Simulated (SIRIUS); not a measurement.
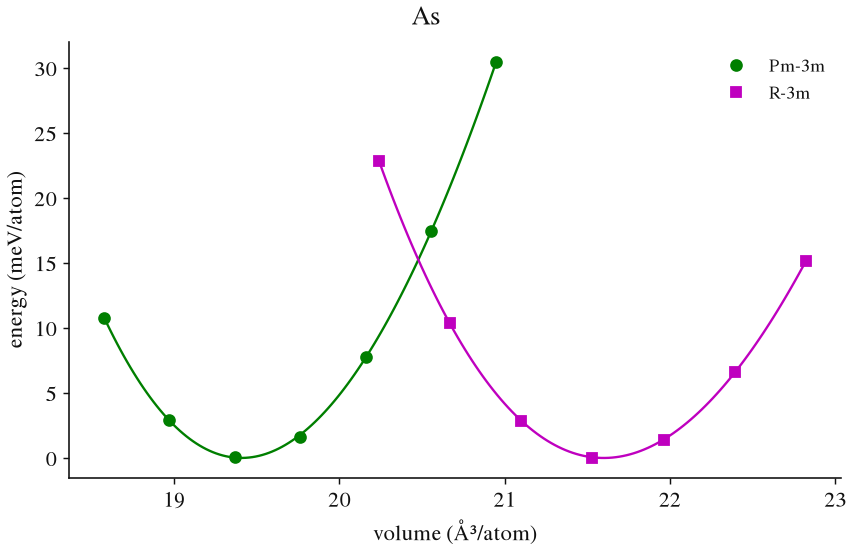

Method: all-electron LAPW DFT, no spin polarisation; energies at scaled volumes of the given cell, shape and fractions fixed, counted from the fit's minimum, third-order Birch-Murnaghan fit (SIRIUS 7.12.0). Level: PBEsol.

```csv
setting,value
occupations,Fermi–Dirac
smearing width,0.05 eV
potentials,all electron FP LAPW
```

Caption: Energy against volume, with one curve for each structure, for As. Each energy curve has its own zero, so the curves don't rank the structures.

Settings that differ: Pm-3m: k mesh 10×10×10; R-3m: k mesh 9×9×9.

The fitted equilibrium volumes, smallest first, are Pm-3m 19.409, R-3m 21.599 Å³/atom. The fitted bulk moduli, smallest first, are R-3m 76.9, Pm-3m 90.6 GPa.

Time and hardware: of two timed runs behind this (PBEsol equation of state), the shorter took 1.9 min of wall time and the longer 18 min, on one thread of Arm Neoverse V2 or Intel Xeon at 2.5 GHz (Skylake/Cascade Lake). Shared hosts.
